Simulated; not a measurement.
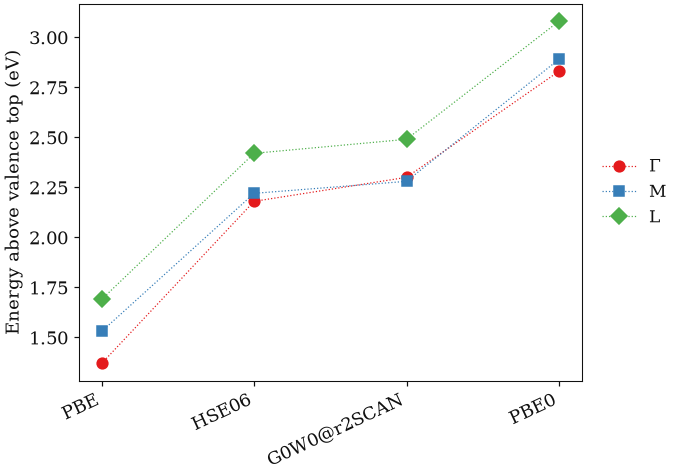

Lowest conduction level at each named k point, counted from the valence-band top at Γ, by several methods on one cell of wurtzite GaP, space group P6_3mc (No. 186), 4 atoms in the cell, relaxed with r2SCAN; a = 3.842 Å, c = 6.337 Å (hexagonal axes). All runs are without spin-orbit coupling and carry no moments.

```csv
method,program,Γ (eV),M (eV),L (eV)
PBE,unnamed code,1.37,1.53,1.69
HSE06,unnamed code,2.18,2.22,2.42
G0W0@r2SCAN,unnamed code,2.30,2.28,2.49
PBE0,unnamed code,2.83,2.89,3.08
```

**One method is left out: G0W0@HSE06. Predict its row. It was run as: HSE06, built-in PAW set, 6×6×2 k mesh, 420 eV cutoff, fixed occupations, G0W0 with empty bands 304, screening cutoff 140 eV and frequency treatment contour deformation.**

It starts from HSE06, whose row gives 2.18 eV at Γ. G0W0@HSE06 gives 2.46 eV at Γ, 2.43 eV at M and 2.65 eV at L, which is +0.28 eV from HSE06 at Γ.

**How do the methods rank at Γ?**

From low to high: PBE 1.37, HSE06 2.18, G0W0@r2SCAN 2.30, G0W0@HSE06 2.46, PBE0 2.83 eV. Too close to rank are HSE06 against G0W0@r2SCAN (different meshes and cutoffs).

Settings. PBE: built-in PAW set, 12×12×4 k mesh, 420 eV cutoff, Fermi-Dirac smearing of 0.02 eV. HSE06: built-in PAW set, 6×6×4 k mesh, 420 eV cutoff, fixed occupations. G0W0@r2SCAN: r2SCAN, built-in PAW set, 6×6×2 k mesh, 500 eV cutoff, fixed occupations, G0W0 with empty bands 304, screening cutoff 140 eV and frequency treatment contour deformation. PBE0: built-in PAW set, 6×6×4 k mesh, 420 eV cutoff, fixed occupations.

These are five of the 10 methods that were run on this cell. The usual form of GaP is zincblende. HSE06, G0W0@r2SCAN, G0W0@HSE06 and PBE0: the PAW data sets were made with another functional. HSE06 and PBE0: the k mesh is thin for exact exchange. G0W0@r2SCAN and G0W0@HSE06: the filled d shell of Ga makes GW gaps converge slowly, so they lie under their value at the basis limit. LDA, GGA and most meta-GGA functionals understate gaps. G0W0@r2SCAN: the k mesh is coarse, so the values aren't converged. G0W0@HSE06: the k mesh is coarse, so the values aren't converged, least of all with exact exchange. The GW values are at finite bands, cutoffs and mesh, short of the basis limit.

Time and hardware: 5 timed runs behind this (inputs of 4 atoms) needed 7.5 s to 6 min of wall time each (median 1.8 min), on 2 threads of Arm Neoverse V2. Of these: PBE band structure, 7.5 s; PBE0 single point, 1.8 min; HSE06 single point, 1.8 min. Launch command of the longest: `dft run input.yaml --threads 2 --pin off --max-ram 3686MiB --backend cpu --events-out ev --progress --plain --runs-dir out`. This isn't a like-for-like benchmark. The hosts were shared with other jobs. The program was a development build.
